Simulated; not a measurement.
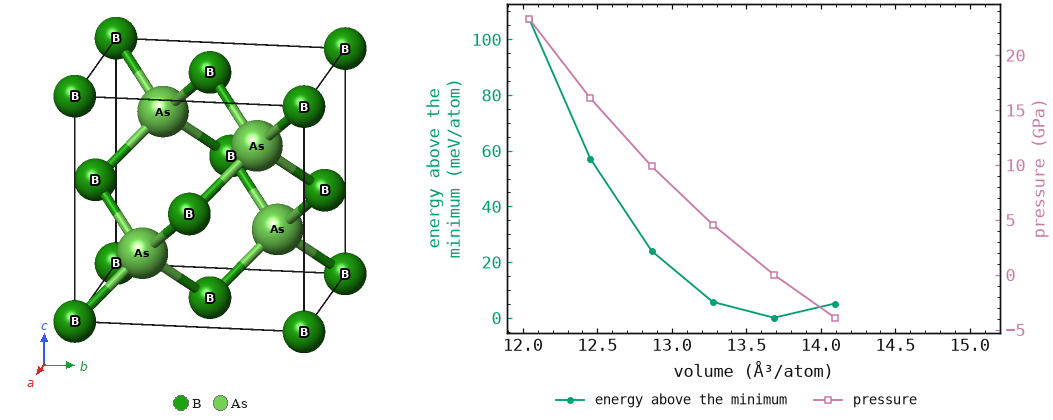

Plotted: energy above the minimum and pressure against volume for BAs, space group F-43m (No. 216). The conventional cell is drawn beside the plot.

Cell as given: a = 3.383 Å, b = 3.383 Å, c = 3.383 Å, α = 60.00°, β = 60.00°, γ = 60.00°; 2 atoms.

Computed with an electronic-structure code: third-order Birch-Murnaghan fit to density functional energies at scaled volumes of the given relaxed cell, shape and atoms relaxed at each volume; energies count from the fitted minimum; plane waves with PAW datasets, Γ-centred k mesh. Level: r2SCAN, no spin polarisation.

wave cutoff 500 eV; k mesh 10×10×10; occupations Gaussian; smearing width 0.02 eV.

The points at volume 14.506 Å³/atom and 15.053 Å³/atom are left out of the plot. What values does the calculation give there?

```
volume (Å³/atom)  energy above the minimum (meV/atom)  pressure (GPa)
          14.506                                 19.6           -7.29
          15.053                                 51.1          -11.04
```

Wall-clock times with 2 atoms in the input, where recorded: r2SCAN single point (7 runs), 1.6 to 4.6 s each on one thread; r2SCAN cell relaxation, 7.4 s on 2 threads. They ran on Arm Neoverse V1 or Intel Xeon 6975P-C (Granite Rapids). Each time covers all that its run computed. The hosts were shared with other jobs. The program was a development build.
